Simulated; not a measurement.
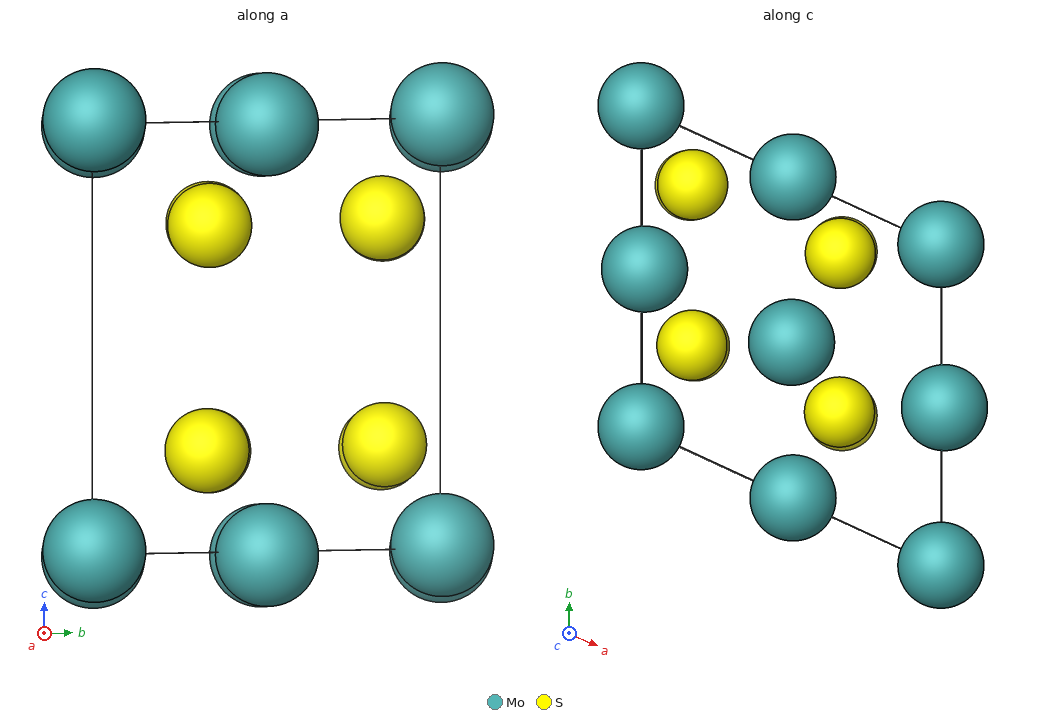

Crystal structure, spheres-only style, seen along the a axis and along the c axis. Atoms at the boundary of the simulation cell (the box) are drawn once for each face, edge or corner they touch.

Input deck:
```yaml
crystal:
  lattice:
    - [6.1423925692, 0.3293182715, 0.2703051098]
    - [-2.7859982958, 5.2680114707, -0.069988163]
    - [0.2852416196, 0.0794032636, 6.7144353586]
  atoms:
    - { symbol: Mo, position: [0.4987249734, 0.4855277988, -0.0087645852] }
    - { symbol: Mo, position: [0.5036400175, 0.0027222581, -0.0052768053] }
    - { symbol: Mo, position: [0.0087185805, 0.5020340899, -0.0080307714] }
    - { symbol: Mo, position: [-0.0032255976, 0.0058383203, 0.008324977] }
    - { symbol: S, position: [0.1747766229, 0.3343295714, 0.2362006546] }
    - { symbol: S, position: [0.1612382987, 0.8294033091, 0.2367710941] }
    - { symbol: S, position: [0.6668257089, 0.3298081304, 0.2365248312] }
    - { symbol: S, position: [0.6669388579, 0.8398135039, 0.2436619651] }
    - { symbol: S, position: [0.1664340949, 0.3327601574, 0.7638260633] }
    - { symbol: S, position: [0.1689262997, 0.834175853, 0.7674666181] }
    - { symbol: S, position: [0.6586798583, 0.337214484, 0.7593945643] }
    - { symbol: S, position: [0.6616556183, 0.8330391903, 0.7699013943] }
basis:
  ecutwfc: 420
kpoints:
  mp_grid: { grid: [6, 6, 4] }
hamiltonian:
  xc: pbe
  dispersion: d3bj
scf:
  occupations: { method: gaussian, width: 0.05 }
output:
  forces: true
  stress: true
  eigenvalues: true
  write_density: true
  write_potential: true
  elf: true
  volumetric_format: npy
```
Run as:
```sh
dft run input.yaml --threads 1 --pin off --max-ram 2560MiB --backend cpu --events-out ev --progress --plain --runs-dir out
```

The calculation used an electronic-structure code, DFT PBE+D3(BJ), scalar-relativistic, plane waves, PAW, with plane waves to 420 eV, k-points on a 6×6×4 grid, Gaussian smearing of 0.05 eV, no spin polarisation.

Metal or not?

A semiconductor at this level, with a gap of 1.15 eV on the k-mesh (the true edges may lie between mesh points, so the gap can be somewhat smaller).

What is the computed pressure?

The computed pressure is 6.2 GPa (compressed: it would expand). The stress isn't hydrostatic: its largest component is 13.4 GPa in size.

It goes back to a structure listed in the Materials Project. The cell was then strained or its atoms displaced on purpose. It was the input of a calculation with the program.

At this level of theory the cell isn't at rest (compressed, at 6 GPa and force components up to 3.5 eV/Å), so its distances can differ from those at equilibrium, the more so the softer the solid.

Cost: the PBE+D3(BJ) single point behind this (12 atoms in its input) took 36 s (wall time) on one thread of AMD EPYC 9R45 (Zen 5), with a peak memory of 0.96 GiB. The host was shared with other jobs. The program was a development build.
